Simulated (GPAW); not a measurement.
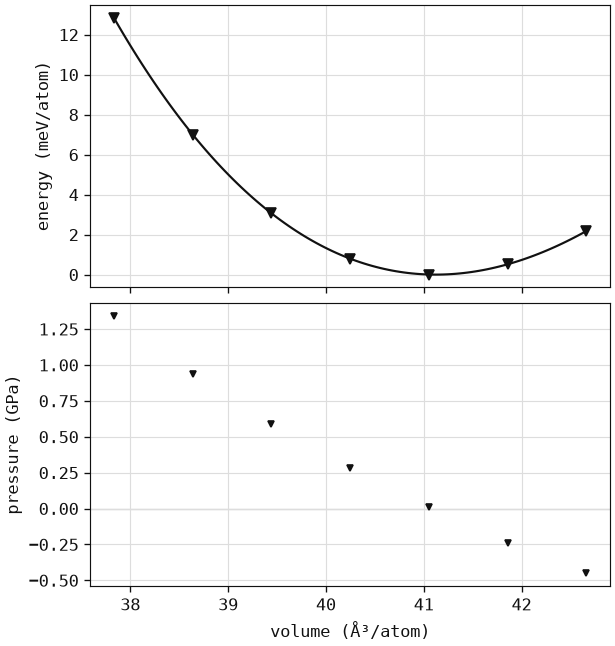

Figure. Energy and pressure against volume for RbBr, space group Fm-3m (No. 225).

A third-order Birch–Murnaghan fit gives V0 = 41.12 Å³/atom, B0 = 13.1 GPa and B′ = 5.3. The energy is 12.85 meV/atom at volume 37.83 Å³/atom and 2.18 meV/atom at 42.66 Å³/atom; the lowest computed point is at volume 41.05 Å³/atom (0.00 meV/atom). The pressure falls from 1.34 GPa at volume 37.83 Å³/atom to −0.45 GPa at 42.66 Å³/atom, and changes sign near 41.08 Å³/atom.

How it was computed, with GPAW 26.7.0: PAW DFT in plane waves, on a grid or in atomic orbitals, no spin polarisation; energies at scaled volumes of the given cell, shape and fractions fixed, counted from the fit's minimum, third-order Birch-Murnaghan fit. Level: revTPSS with D4.

- k mesh: 6×6×6
- occupations: Fermi–Dirac
- smearing width: 0.05 eV
- potentials: GPAW PAW data sets (gpaw data 1.2.1)
- wave cutoff: 600 eV
- program settings: basis pw

Cell as given: a = 4.847 Å, b = 4.847 Å, c = 4.847 Å, α = 60.00°, β = 60.00°, γ = 60.00°; 2 atoms.

Limits of the calculation: the fit and the printed pressures may not fully agree, or the minimum may lie near the end of the range.

The revTPSS+D4 equation of state behind this (2 atoms in its input) needed 5.4 min on one thread of Arm Neoverse V2. The host was shared with other jobs.
